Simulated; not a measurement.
# CuO (Tenorite) (P1) in the unnamed code: convergence with k mesh

Aim: find how far k mesh must go before the results for CuO (Tenorite) settle, at r2SCAN. This setting moves, with any that are tied to it; all else stays.

Program: the unnamed code. These are calculated values, not measurements. Logs are shortened: lines on timing, memory, paths and dates and some standing lists are left out, and cuts for length are marked.

**1. The cell of the first run**

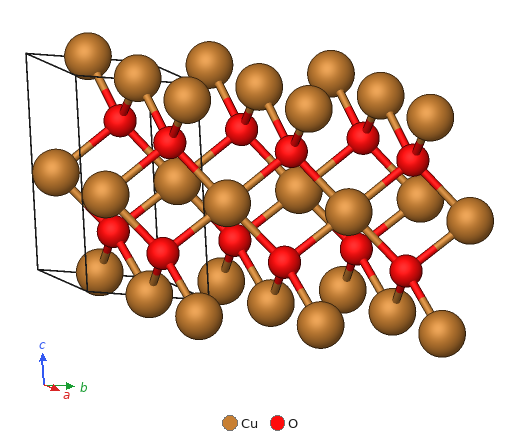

The structure, seen slightly off an axis (copper orange, oxygen red).

The cell isn't the ideal one: atoms moved at random, drawn with an rms of 0.05 Å.

**2. With k mesh 3 × 3 × 2**

Contents of input.yaml:

```yaml
crystal:
  lattice:
    - [2.34185, -1.7113, 0.0]
    - [2.34185, 1.7113, 0.0]
    - [-0.8500274268, 0.0, 5.0578693947]
  atoms:
    - { symbol: Cu, position: [0.506306, -0.008913, 0.500046] }
    - { symbol: Cu, position: [-0.00305, 0.511865, 0.007766] }
    - { symbol: O, position: [0.412581, 0.582175, 0.754304] }
    - { symbol: O, position: [0.579359, 0.409346, 0.251624] }
hamiltonian:
  xc: r2scan
  pseudopotentials: { kind: paw, source: jth }
kpoints:
  mp_grid: { grid: [3, 3, 2] }
scf:
  occupations: { method: methfessel_paxton, width: 0.1 }
output:
  forces: true
  stress: true
  eigenvalues: true
```

Potentials or basis: JTH PAW.

Run with:

```sh
$ dft run input.yaml --threads 2 --pin off --max-ram 5632MiB --backend cpu --events-out ev --progress --plain --runs-dir out
```

Wall time 18 s (2 threads of Intel Xeon at 2.50GHz (Skylake/Cascade Lake), shared host); peak memory 0.68 GiB.

What came out:

```yaml
Free_energy: -14395.7199 eV
Pressure: -0.5 GPa
Largest_force: 0.557 eV/Å
Band_gap_on_the_k_mesh: none (metal or under the smearing width)
```

**3. With k mesh 4 × 4 × 2**

Changes to input.yaml since step 2:

```diff
@@ -14,3 +14,3 @@
 kpoints:
-  mp_grid: { grid: [3, 3, 2] }
+  mp_grid: { grid: [4, 4, 2] }
 scf:
```

Potentials or basis: JTH PAW.

Run with:

```sh
$ dft run input.yaml --threads 2 --pin off --max-ram 5632MiB --backend cpu --events-out ev --progress --plain --runs-dir out
```

Run time: 26 s. Hardware: 2 threads of Intel Xeon at 2.50GHz (Skylake/Cascade Lake), shared host; peak memory 0.7 GiB.

What came out:

| Property | Result |
| --- | --- |
| Free energy | -14395.6929 eV |
| Pressure | -0.6 GPa |
| Largest force | 0.439 eV/Å |
| Band gap on the k mesh | none (metal or under the smearing width) |

**4. With k mesh 5 × 5 × 3**

Changes to input.yaml since step 3:

```diff
@@ -14,3 +14,3 @@
 kpoints:
-  mp_grid: { grid: [4, 4, 2] }
+  mp_grid: { grid: [5, 5, 3] }
 scf:
```

Run with:

```sh
$ dft run input.yaml --threads 2 --pin off --max-ram 5632MiB --backend cpu --events-out ev --progress --plain --runs-dir out
```

It took 40 s on 2 threads of Intel Xeon at 2.50GHz (Skylake/Cascade Lake), shared host; peak memory 0.75 GiB.

Results:

```
Free energy            : -14395.6504 eV
Pressure               : -0.4 GPa
Largest force          : 0.443 eV/Å
Band gap on the k mesh : none (metal or under the smearing width)
```

**5. With k mesh 6 × 6 × 3**

Changes to input.yaml since step 4:

```diff
@@ -14,3 +14,3 @@
 kpoints:
-  mp_grid: { grid: [5, 5, 3] }
+  mp_grid: { grid: [6, 6, 3] }
 scf:
```

Run with:

```sh
$ dft run input.yaml --threads 2 --pin off --max-ram 5632MiB --backend cpu --events-out ev --progress --plain --runs-dir out
```

Wall time 57 s (2 threads of Intel Xeon at 2.50GHz (Skylake/Cascade Lake), shared host); peak memory 0.8 GiB.

Results:

* Free energy: -14395.6389 eV
* Pressure: -0.3 GPa
* Largest force: 0.425 eV/Å
* Band gap on the k mesh: none (metal or under the smearing width)

**6. With k mesh 7 × 7 × 4**

Changes to input.yaml since step 5:

```diff
@@ -14,3 +14,3 @@
 kpoints:
-  mp_grid: { grid: [6, 6, 3] }
+  mp_grid: { grid: [7, 7, 4] }
 scf:
```

Potentials or basis: JTH PAW.

Run with:

```sh
$ dft run input.yaml --threads 2 --pin off --max-ram 5632MiB --backend cpu --events-out ev --progress --plain --runs-dir out
```

Wall time 93 s (2 threads of Intel Xeon at 2.50GHz (Skylake/Cascade Lake), shared host); peak memory 0.97 GiB.

Results (log left out):

```yaml
Free_energy: -14395.6555 eV
Pressure: -0.3 GPa
Largest_force: 0.441 eV/Å
Band_gap_on_the_k_mesh: none (metal or under the smearing width)
```

**7. With k mesh 9 × 9 × 5**

Changes to input.yaml since step 6:

```diff
@@ -14,3 +14,3 @@
 kpoints:
-  mp_grid: { grid: [7, 7, 4] }
+  mp_grid: { grid: [9, 9, 5] }
 scf:
```

Run with:

```sh
$ dft run input.yaml --threads 2 --pin off --max-ram 5632MiB --backend cpu --events-out ev --progress --plain --runs-dir out
```

Run time: 2.9 min. Hardware: 2 threads of Intel Xeon at 2.50GHz (Skylake/Cascade Lake), shared host; peak memory 1.4 GiB.

It converged, with:

* Free energy: -14395.6570 eV
* Pressure: -0.4 GPa
* Largest force: 0.443 eV/Å
* Band gap on the k mesh: none (metal or under the smearing width)

**8. With k mesh 11 × 11 × 6**

Changes to input.yaml since step 7:

```diff
@@ -14,3 +14,3 @@
 kpoints:
-  mp_grid: { grid: [9, 9, 5] }
+  mp_grid: { grid: [11, 11, 6] }
 scf:
```

Run with:

```sh
$ dft run input.yaml --threads 2 --pin off --max-ram 5632MiB --backend cpu --events-out ev --progress --plain --runs-dir out
```

Wall time 5 min (2 threads of Intel Xeon at 2.50GHz (Skylake/Cascade Lake), shared host); peak memory 2 GiB.

It converged, with:

```yaml
Free_energy: -14395.6562 eV
Pressure: -0.4 GPa
Largest_force: 0.442 eV/Å
Band_gap_on_the_k_mesh: none (metal or under the smearing width)
```

**9. With k mesh 13 × 13 × 7**

Changes to input.yaml since step 8:

```diff
@@ -14,3 +14,3 @@
 kpoints:
-  mp_grid: { grid: [11, 11, 6] }
+  mp_grid: { grid: [13, 13, 7] }
 scf:
```

Potentials or basis: JTH PAW.

Run with:

```sh
$ dft run input.yaml --threads 2 --pin off --max-ram 5632MiB --backend cpu --events-out ev --progress --plain --runs-dir out
```

It took 7.9 min on 2 threads of Intel Xeon at 2.50GHz (Skylake/Cascade Lake), shared host; peak memory 2.9 GiB.

It converged, with:

- Free energy: -14395.6578 eV
- Pressure: -0.4 GPa
- Largest force: 0.442 eV/Å
- Band gap on the k mesh: none (metal or under the smearing width)

**10. With k mesh 16 × 16 × 9**

Changes to input.yaml since step 9:

```diff
@@ -14,3 +14,3 @@
 kpoints:
-  mp_grid: { grid: [13, 13, 7] }
+  mp_grid: { grid: [16, 16, 9] }
 scf:
```

Potentials or basis: JTH PAW.

Run with:

```sh
$ dft run input.yaml --threads 2 --pin off --max-ram 5632MiB --backend cpu --events-out ev --progress --plain --runs-dir out
```

Log:

```text
Warning: the checks of this Cu dataset prove no rule for summing its radial tables, as where they were carried onto another mesh than they were made on, and Gregory's rule is taken, under which a leading mesh point left out moves its sums only by what lay on the interval it spanned. That does not make them correct, and they differ from Quantum ESPRESSO's on this file; a re-export a fraction of a mesh step off can move them. hamiltonian.pseudopotentials.radial_quadrature: simpson_from_first_knot sums it by `pw.x`'s rule; on a PAW file no value gives `pw.x`'s numbers. What more to know: hamiltonian.pseudopotentials.radial_quadrature, in the input reference
Warning: the checks of this O dataset prove no rule for summing its radial tables, as where they were carried onto another mesh than they were made on, and Gregory's rule is taken, under which a leading mesh point left out moves its sums only by what lay on the interval it spanned. That does not make them correct, and they differ from Quantum ESPRESSO's on this file; a re-export a fraction of a mesh step off can move them. hamiltonian.pseudopotentials.radial_quadrature: simpson_from_first_knot sums it by `pw.x`'s rule; on a PAW file no value gives `pw.x`'s numbers. What more to know: hamiltonian.pseudopotentials.radial_quadrature, in the input reference
Warning: RAYON_NUM_THREADS=2 ignored (pool sized by the plan → 2); use --threads N
Engine: dft, x86_64-unknown-linux-gnu
Pseudopotentials: kind: paw
Pseudopotential: Cu, paw, valence charge 19, recommended cutoff 1350 eV (normal), Cu.paw
Pseudopotential: O, paw, valence charge 6, recommended cutoff 1380 eV (normal), O.paw
Functional definition: r2SCAN
  parameter k0 = 0.174
  parameter k1 = 0.065
  parameter a1 = 4.9479
  exchange = r2scan_x(k0 = k0, k1 = k1, a1 = a1)
  correlation = r2scan_c
Crystal: 4 atoms, lattice volume = 40.540 Å³
Basis set: ecut = 1380 eV, 4719 PW (Γ), exchange–correlation on 144×144×256 points (64 copies of the dense FFT grid, shifted against one another)
Bands: 30, of which v1, the nominal top of the filled ones, is band 25 counted from 1 (24 counted from 0)
Symmetry: 1 space group operations
Space group: P1 (ITA 1), of the structure as read, at distance tolerance 3.4e-5 Å
k-points: 1154 of 2304 (time reversal used)
Non-local potential: Cu, projectors of the file, l = 0: 2, l = 1: 2, l = 2: 2
[... 37 lines left out ...]
  E_hartree    = 2842.363994
  E_xc         = -296.348354
  E_vxc        = -432.578796  (∫ρ·V_xc dr)
  E_paw        = -2235.523298  (= ΣΔE_a)
  E_vpaw       = 1829.260258  (= ΣTr[D̂ρ^β])
  E_aug_tail   = 0.000078  (compensation charges beyond the density's cutoff)
  E_vtau       = 30.006549  (kinetic-family band-sum trace: ∫τ·v_τ [+ j·A + Jᵃ·Aᵃ] dr)
  E_ewald      = -6765.056358
  E_core_change = -0.662523  (= ΣΔE_core)
  E_smearing   = -0.000367  (= −TS)
  E_closure    = 0.000000  (closes the sum)
  Σ components = -14395.656930   (vs F -14395.656930, Δ=0.00e0)
--- Forces (eV/Å), atoms counted from 1 ---
  atom   1  Cu    -0.04244970     0.14912051     0.41390644
  atom   2  Cu    -0.19141547     0.01271480    -0.36438514
  atom   3  O      0.09138225    -0.38587217    -0.10576465
  atom   4  O      0.14248413     0.22404487     0.05625446
  max |Σ_I F_I| component: 1.11e-5 eV/Å
--- Stress (GPa, compression-positive) ---
       -0.535999      -0.158859      -1.086870
       -0.158855       0.998836      -0.491132
       -1.086869      -0.491126      -1.589960
  P = ⅓ Tr σ = -0.3757 GPa (-3.757 kbar)
--- Band table (eV; the first three rows and the last of 1154) ---
  k-point 0: bands = ["-102.6900", "-102.6566", "-58.6718", "-58.6474", "-58.6315", "-58.6086", "-58.2390", "-58.2200", "-7.2822", "-5.9854", "5.4325", "8.0589", "8.4384", "10.3692", "10.4366", "10.5162", "10.6796", "10.7022", "10.9246", "11.0416", "11.3124", "11.4548", "11.5266", "11.9904", "14.0343", "14.8165", "15.8483", "20.3254", "22.5491", "27.8011"]
  k-point 1: bands = ["-102.6900", "-102.6566", "-58.6718", "-58.6473", "-58.6315", "-58.6086", "-58.2390", "-58.2200", "-7.2503", "-6.0307", "5.5507", "8.0853", "8.4503", "10.1326", "10.2477", "10.3219", "10.6835", "10.8337", "11.0270", "11.0891", "11.3617", "11.4846", "11.6068", "11.9572", "14.0260", "14.7669", "16.0293", "20.1112", "22.8485", "27.8140"]
  k-point 2: bands = ["-102.6900", "-102.6566", "-58.6718", "-58.6472", "-58.6315", "-58.6088", "-58.2390", "-58.2200", "-7.1574", "-6.1572", "5.8939", "8.1610", "8.4778", "9.5577", "9.9552", "9.9883", "10.7761", "10.9365", "11.1222", "11.1715", "11.3805", "11.5987", "11.8401", "11.8837", "13.9974", "14.6269", "16.5017", "19.6375", "23.5653", "27.8168"]
  k-point 1153: bands = ["-102.6887", "-102.6554", "-58.6845", "-58.6461", "-58.6449", "-58.6074", "-58.2471", "-58.2282", "-5.9923", "-5.7412", "6.8154", "7.1933", "7.9259", "7.9940", "8.4776", "8.7434", "10.8806", "11.0634", "11.3277", "11.3728", "11.9912", "12.0026", "12.3507", "12.4396", "13.2854", "13.6832", "19.1021", "19.7966", "23.1925", "23.6528"]
```

It took 16 min on 2 threads of Intel Xeon at 2.50GHz (Skylake/Cascade Lake), shared host; peak memory 5.1 GiB.

Results:

| Property | Result |
| --- | --- |
| Free energy | -14395.6569 eV |
| Pressure | -0.4 GPa |
| Largest force | 0.442 eV/Å |
| Band gap on the k mesh | none (metal or under the smearing width) |

**11. Result**

```csv
k mesh,"energy less the tightest run, at zero smearing (meV/atom)",pressure (GPa),largest force (eV/Å),SCF cycles,CPU time (s),peak memory (GiB)
3 × 3 × 2,-15.30,-0.52,0.557,12,34,0.68
4 × 4 × 2,-9.03,-0.58,0.439,12,50,0.7
5 × 5 × 3,1.72,-0.37,0.443,11,77,0.75
6 × 6 × 3,4.45,-0.31,0.425,12,110,0.8
7 × 7 × 4,0.48,-0.35,0.441,11,180,0.97
9 × 9 × 5,-0.04,-0.39,0.443,11,330,1.4
11 × 11 × 6,0.21,-0.37,0.442,11,590,2
13 × 13 × 7,-0.25,-0.39,0.442,11,930,2.9
16 × 16 × 9,0.00,-0.38,0.442,11,1800,5.1
```

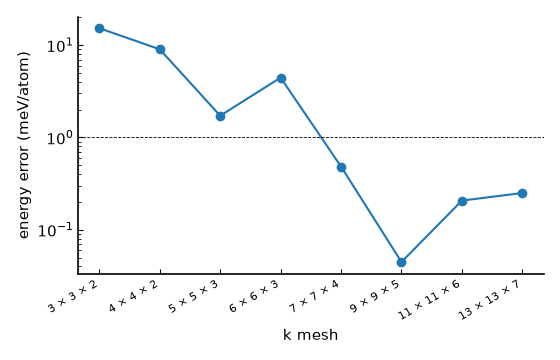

Size of the energy error against the tightest run, which is left out; errors under 0.01 meV/atom are drawn at 0.01, and the dashed line marks 1 meV/atom.

Against the tightest run, the energy stays within 1 meV/atom from 7 × 7 × 4 on; the pressure stays within 0.1 GPa from 5 × 5 × 3 on; the largest force stays within 0.005 eV/Å from 7 × 7 × 4 on. Meshes of other sizes hit other points, so gaps and Fermi surfaces needn't settle smoothly. The tightest run that finished is the yardstick and may itself not be fully converged.

Caveats: the run has no spin polarisation, though such a crystal can be magnetic; semilocal functionals often make such compounds metallic where correlation or magnetic order opens a gap, which also shifts bond lengths.
